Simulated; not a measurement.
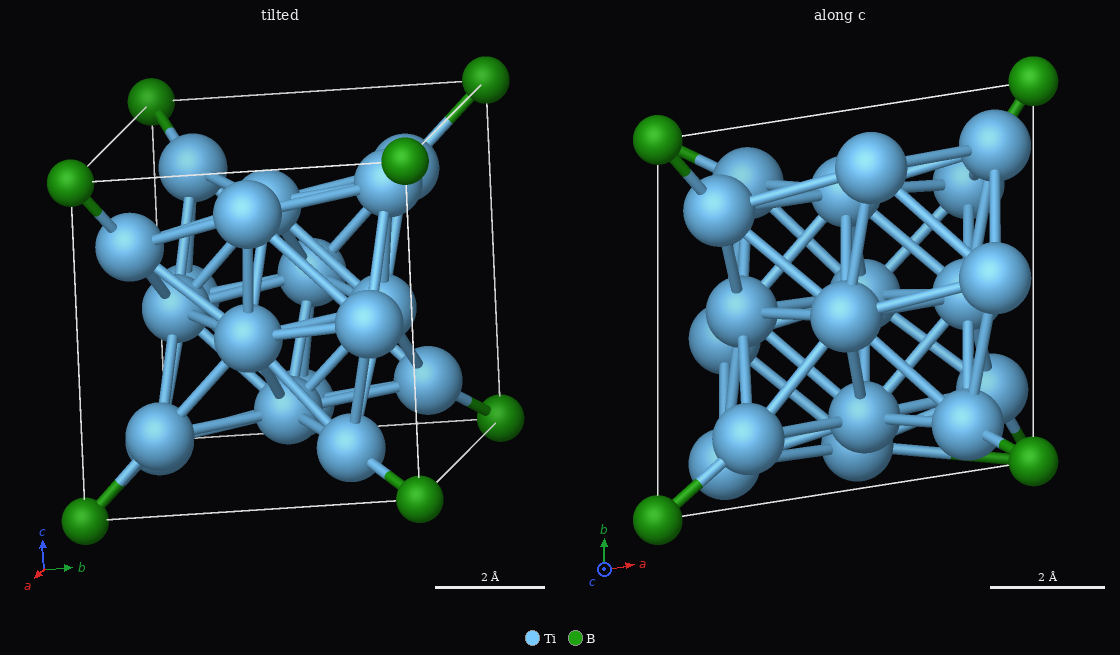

The figure gives a ball-and-stick picture of the atoms, viewed slightly off an axis and along the c axis. Thin lines show the simulation cell, with boundary atoms drawn in all their periodic places. Cell: a = 6.805 Å, b = 6.805 Å, c = 6.805 Å, α = 79.48°, β = 79.48°, γ = 79.48°.

- Its composition is Ti$_{18}$B.
- The structure is triclinic, space group P1.
- The cell comprises 1 formula unit: 18 Ti, 1 B.

The initial geometry was a structure as deposited in the Crystallography Open Database, repeated into a supercell with a point defect put in. Later steps of the study changed the cell or its atoms. A calculation with the program used it as input.

Cost: a run of the PBEsol path search behind this (19 atoms in its input) needed 45 min (wall time) on 4 threads of Arm Neoverse V1, with a peak memory of 5.1 GiB. The host was shared, so the time is rough. The program was a development build.
